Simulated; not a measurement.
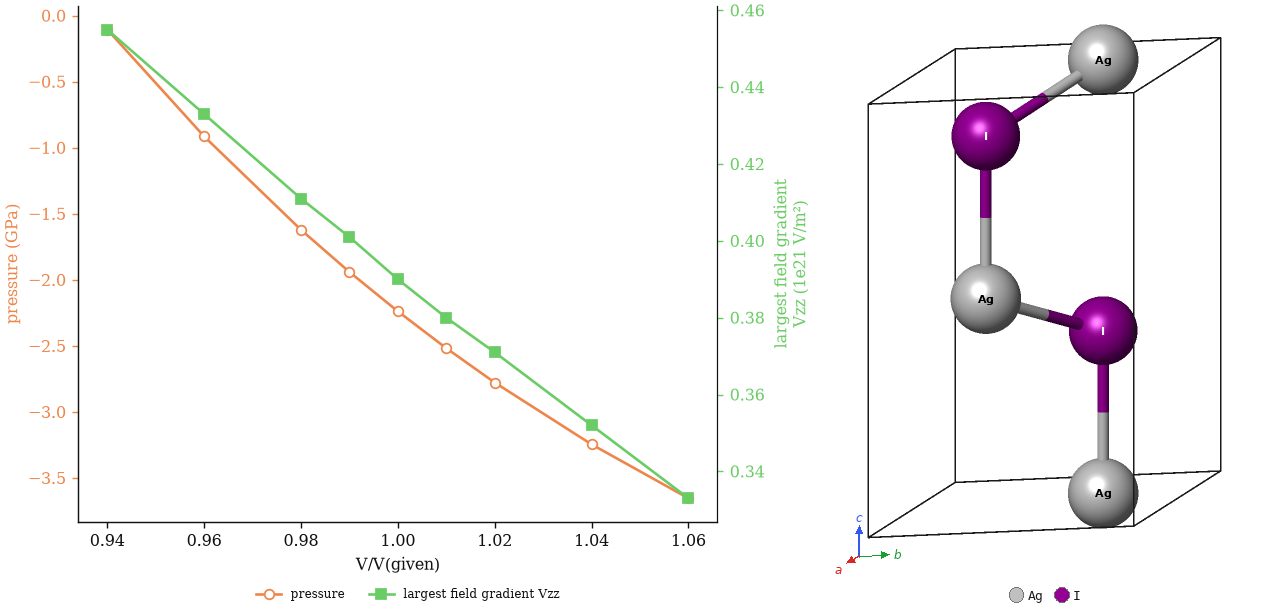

The picture above shows the pressure and largest field gradient Vzz against V/V(given) for AgI, space group P6_3mc (No. 186). The conventional cell is drawn beside the plot.

The given structure:
```cif
data_structure
_symmetry_space_group_name_H-M 'P 1'
_symmetry_Int_Tables_number 1
_cell_length_a 4.5800
_cell_length_b 4.5800
_cell_length_c 7.5100
_cell_angle_alpha 90.000
_cell_angle_beta 90.000
_cell_angle_gamma 120.000
_cell_volume 136.43
loop_
_atom_site_label
_atom_site_type_symbol
_atom_site_fract_x
_atom_site_fract_y
_atom_site_fract_z
_atom_site_occupancy
Ag1 Ag 0.33333 0.66667 0.00000 1
Ag2 Ag 0.66667 0.33333 0.50000 1
I1 I 0.33333 0.66667 0.37500 1
I2 I 0.66667 0.33333 0.87500 1
```

Method: periodic Kohn-Sham DFT of a crystal at fixed atoms, scaled to the stated factor times the given cell; pressure positive in compression. Level: LDA.

```tsv
setting	value
method	all-electron PAW
relativity	scalar
k mesh	8×8×4
occupations	Fermi–Dirac
smearing width	0.01 eV
nucleus	Gaussian
```

V(given) is 34.11 Å³/atom.

**Read off the course of the pressure.**

It falls from −0.105 GPa at V/V(given) 0.94 to −3.653 GPa at 1.06.

**What does the largest field gradient Vzz do across the range?**

It falls from 0.455 1e21 V/m² at V/V(given) 0.94 to 0.333 1e21 V/m² at 1.06.

Note: field gradient without spin-orbit coupling on heavy atoms; no spin-orbit coupling on heavy atoms; the volumes run don't bracket the minimum of the energy, so any equilibrium value is extrapolated; the atomic fractions, and in a volume scan the shape, are frozen while scaling, which makes layered, chain and framework solids too stiff.

The computed values:

```
V/V(given)  pressure (GPa)  largest field gradient Vzz (1e21 V/m²)
      0.94          -0.105                                   0.455
      0.96          -0.914                                   0.433
      0.98          -1.621                                   0.411
      0.99          -1.940                                   0.401
      1.00          -2.238                                   0.390
      1.01          -2.517                                   0.380
      1.02          -2.777                                   0.371
      1.04          -3.245                                   0.352
      1.06          -3.653                                   0.333
```

Timing: 9 timed runs behind this (inputs of 4 atoms) took 20 to 74 s of wall time each (median 23 s), on one thread of Arm Neoverse V1. Launch command: `dft run input.yaml --threads 1 --pin off --max-ram 6144MiB --backend cpu --events-out ev --progress --plain --runs-dir out`. The hosts were shared with other jobs. The program was a development build.
